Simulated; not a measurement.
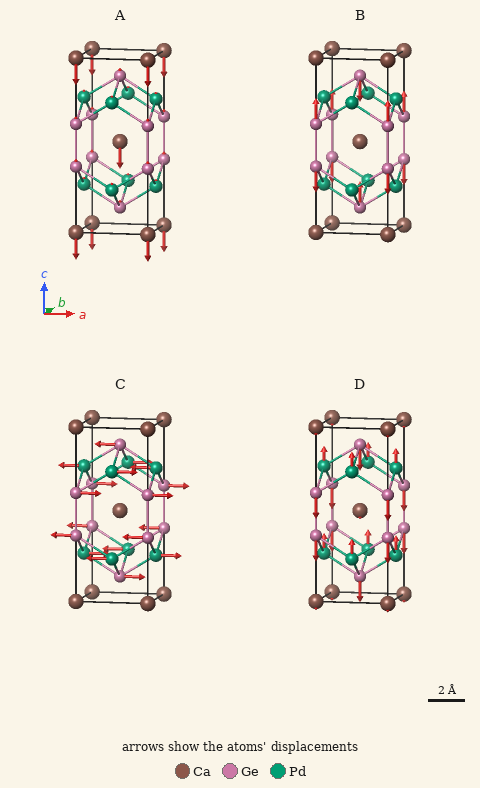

Four optical modes of crystalline CaGe$_{2}$Pd$_{2}$ at the zone centre, in no order (one member of each degenerate set). The red arrows are the displacements of the atoms (eigenvector over the root of the mass), of arbitrary overall length and sign. Style: ball-and-stick. Shown: the conventional cell (2 times the calculation's cell), slightly off an axis. Lengths and directions refer to the drawn axes. Only the shorter bonds are drawn.

All numbers below come from an electronic-structure code, DFT LDA, scalar-relativistic, plane waves, PAW. Settings: plane-wave cutoff 420 eV; k-point mesh 12 × 12 × 12; occupations fermi dirac; smearing width 0.15 eV; no spin polarisation.

The frequencies depend somewhat on the k-mesh and the smearing.

> Order them from the lowest to the highest frequency (imaginary ones first).

C (82 cm⁻¹), A (161 cm⁻¹), D (198 cm⁻¹), B (244 cm⁻¹). C, E_g: The Ca atoms stay at rest; all motion is along a; atoms of one kind move against one another, with no net shift of any sublattice; the kinetic energy is shared as Pd 59 %, Ge 41 %. A, A₂u: The Ca sublattice moves against the Ge and Pd sublattices, along c; the kinetic energy is shared as Ca 90 %, Ge 6 %, Pd 4 %. D, A₂u: The Ge and Ca sublattices move against the Pd sublattice, along c; the kinetic energy is shared as Ge 58 %, Pd 42 %. B, A₁g: The Ca and Pd atoms stay at rest; all motion is along c; atoms of one kind move against one another, with no net shift of their sublattice. The crystal is metallic in this run.

Time and hardware: the LDA phonon run behind this needed 4.6 min on 2 threads of Intel Xeon 6975P-C (Granite Rapids), with a peak memory of 3.3 GiB. Command: `dft run input.yaml --threads 2 --pin off --max-ram 6144MiB --backend cpu --events-out ev --progress --plain --runs-dir out`. The host was shared, so the time is rough. The program was a development build.
